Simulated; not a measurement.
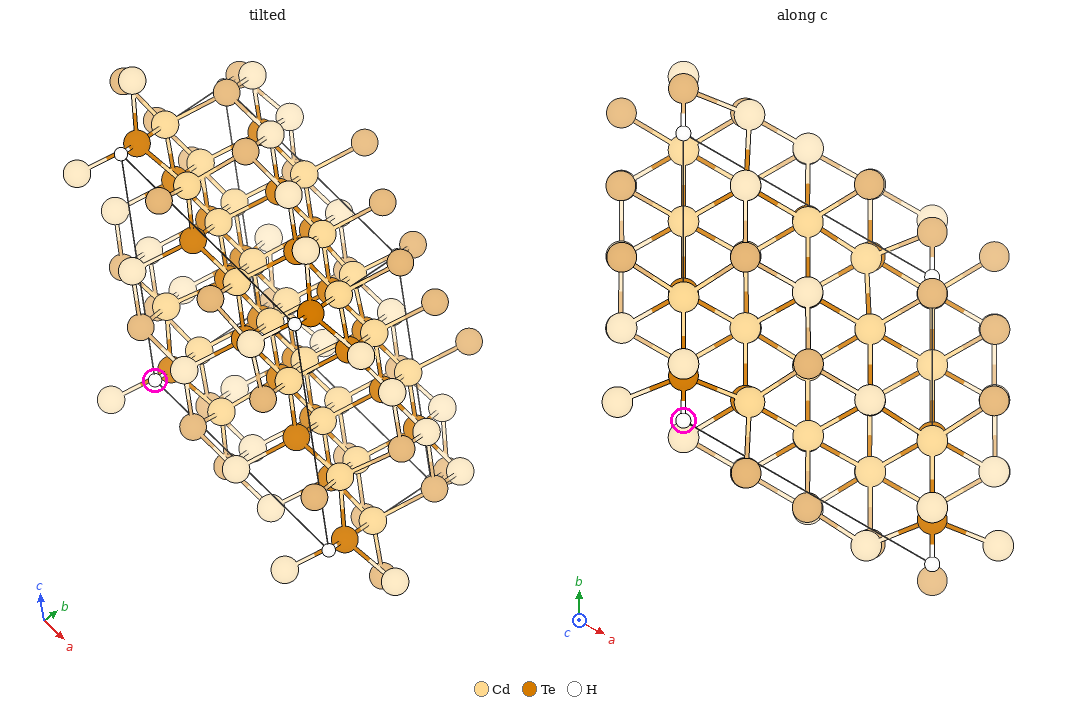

We look at a ball-and-stick model of the crystal slightly off an axis and along the c axis. The wireframe shows the simulation cell. Every bond is drawn to its end, so some atoms lie outside the box, in fainter colours.

Cell dimensions are a = 11.46 Å, b = 11.46 Å, c = 11.46 Å, α = 109.47°, β = 109.47°, γ = 109.47°.

The composition is Cd$_{16}$Te$_{16}$H.

### How many neighbours does Cd have, and of what kind?

Four Te in a distorted tetrahedral arrangement at about 2.8 to 3.1 Å.

### What sits at the ringed site, and what is around it?

It is the only hydrogen atom in the cell, bonded to one Te at about 1.8 Å.

### What kind of network do the bonds form?

The bonds build a three-dimensional framework.

The model was built from a structure listed in the Materials Project, repeated into a supercell with a point defect put in. The atoms were relaxed in a fixed cell with DFT PBE, scalar-relativistic, plane waves, PAW.

Cost: the PBE relaxation behind this (33 atoms in its input) took 16 min (wall time) on 4 threads of Intel Xeon 6975P-C (Granite Rapids), with a peak memory of 7.4 GiB. The host was shared, so the time is rough. The program was a development build.
